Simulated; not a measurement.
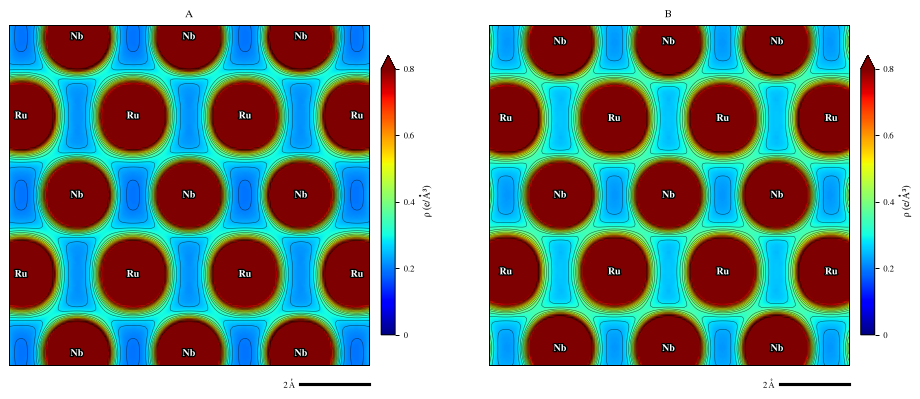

NbRu. The valence pseudo-density of two cells that differ in size, on the (011) plane of each (indices in the axes of the calculation cell), at one length scale and on one colour scale: A has 17.3 Å³ an atom and B 15.8.

Computed with an electronic-structure code, DFT r2SCAN, scalar-relativistic, plane waves, PAW.

The density is the valence pseudo-density of a PAW calculation; it isn't the true density close to the nuclei.

Q: What changes from the larger cell to the smaller?

A: From the larger cell to the smaller, Nb–Ru goes from 2.82 to 2.74 Å, and the density at its midpoint from 0.3 to 0.35 e/Å³; the pressure goes from −19 to 0.0 GPa.

Timing: of two timed runs behind this, the shorter took 23 s of wall time and the longer 50 s, on one thread of Arm Neoverse V1 or Intel Xeon at 2.5 GHz (Skylake/Cascade Lake). Shared hosts; development build.
